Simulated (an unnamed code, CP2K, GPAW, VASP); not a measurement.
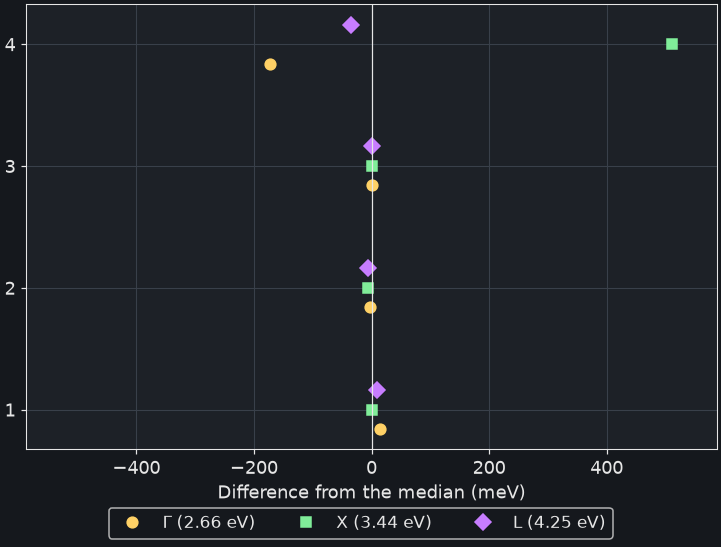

Lowest conduction level at each named k point, counted from the valence-band top at Γ, for zincblende MgSe, space group F-43m (No. 216), 2 atoms in the primitive cell; cubic a = 5.938 Å. Four programs ran PBE (no spin polarisation, no spin-orbit coupling) on the same cell and 8×8×8 k mesh. The plot shows each result less the median of the plane-wave and all-electron runs, which the legend gives.

The programs are unnamed-code LAPW, CP2K, GPAW and VASP. Which number lies farthest out, and which program is it likely to be?

Number 4, off by +511 meV at X; it is CP2K (local basis). The numbers: 1 GPAW; 2 VASP; 3 unnamed-code LAPW; 4 CP2K.

The plane-wave and all-electron programs (VASP, GPAW and unnamed-code LAPW) agree within 18 meV at these points; their potentials differ as well, also in the shells treated as valence. CP2K departs by up to +511 meV (at X). At a point that isn't plotted the departure is larger: +1496 meV for CP2K at W.

| program | kind | valence electrons | Γ (eV) | X (eV) | L (eV) |
| --- | --- | --- | --- | --- | --- |
| GPAW | plane waves | 16 | 2.677 | 3.440 | 4.256 |
| VASP | plane waves | 8 | 2.659 | 3.433 | 4.239 |
| unnamed-code LAPW | all-electron | – | 2.662 | 3.439 | 4.246 |
| CP2K | local basis | 16 | 2.490 | 3.950 | 4.211 |

Settings. GPAW PAW data sets (gpaw-data 1.2.1), 800 eV cutoff, Gaussian smearing of 0.02 eV (GPAW 26.7.0). VASP PAW PBE potentials, release 54 (Se, Mg), 520 eV cutoff, Gaussian smearing of 0.02 eV (VASP 6.6.1). all-electron LAPW, Gaussian smearing of 0.02 eV (unnamed code). POTENTIAL_UZH Se GTH-PBE-q6, Mg GTH-PBE-q10; TZVP-MOLOPT-PBE-GTH basis, Fermi-Dirac smearing of 0.05 eV (CP2K).

Spin-orbit coupling is left out, which matters for Se. LDA, GGA and most meta-GGA functionals understate gaps. The usual form of MgSe is rocksalt. CP2K: the basis of atomic orbitals isn't converged, which shifts gaps and empty levels.

Time and hardware:

|  | unnamed code | CP2K | GPAW | VASP |
| --- | --- | --- | --- | --- |
| wall time | 12 s | – | – | – |
| run on | 1 thread | 1 thread | 1 thread | 1 core |
| processor | Intel Xeon at 2.7 GHz | Arm Neoverse V2 | Arm Neoverse V1 | AMD EPYC 7R43 (Zen 3) |
| launch command | `dft run input.yaml --threads 1 --pin off --max-ram 3072MiB --backend cpu --events-out ev --progress --plain --runs-dir out` | `OMP_NUM_THREADS=1 cp2k.psmp -i mgse_eos.inp -o mgse_eos.out` | `OMP_NUM_THREADS=1 python run.py` | `python run.py` |

Each run was timed once on a host shared with other jobs, which can slow it. A run may also have computed things that aren't shown. The unnamed code was a development build.
